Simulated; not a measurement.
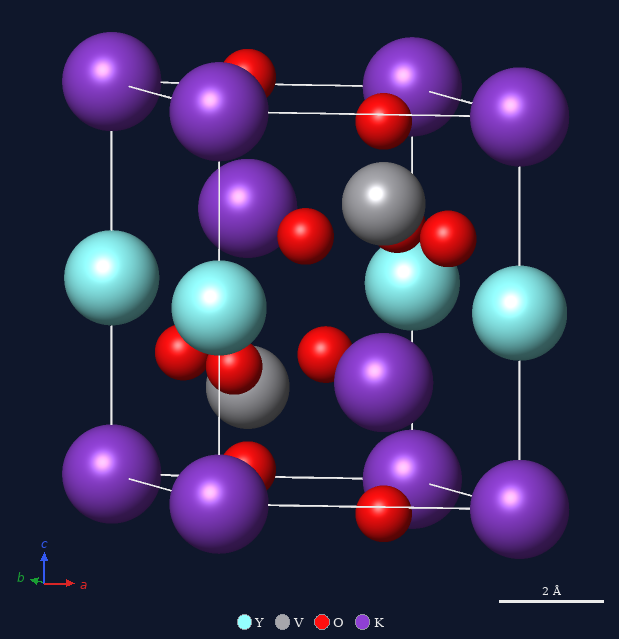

This spheres-only model is shown from a general direction. The edges of the conventional unit cell are marked.

K3YV2O8, space group P-3m1 (No. 164), a = 5.89 Å, b = 5.89 Å, c = 7.63 Å, α = 90.00°, β = 90.00°, γ = 120.00°.

Theory: DFT, PAW plane waves, r2SCAN. Numerical settings: a 500 eV plane-wave basis, the zone sampled with 5×5×4 points, Fermi-Dirac smearing of 0.1 eV, no spin polarisation.

### What does the calculation say: metal or gapped?

An insulator at this level, with a gap of 4.09 eV on the k-mesh (the true edges may lie between mesh points, so the gap can be somewhat smaller).

### What is the pressure at this volume?

The computed pressure is 4.4 GPa (compressed: it would expand). The stress isn't hydrostatic: its largest component is 6.3 GPa in size.

Origin: a measured structure from the Crystallography Open Database; unrelaxed. It was run through an electronic-structure code as a DFT input.

At this level of theory the cell isn't at rest (compressed, at 4 GPa and forces up to 2.2 eV/Å), so its distances can differ from those at equilibrium, the more so the softer the solid.

Time and hardware: the run behind this (14 atoms in its input) needed 55 s of wall time on one thread (processor not recorded). The program was a development build.
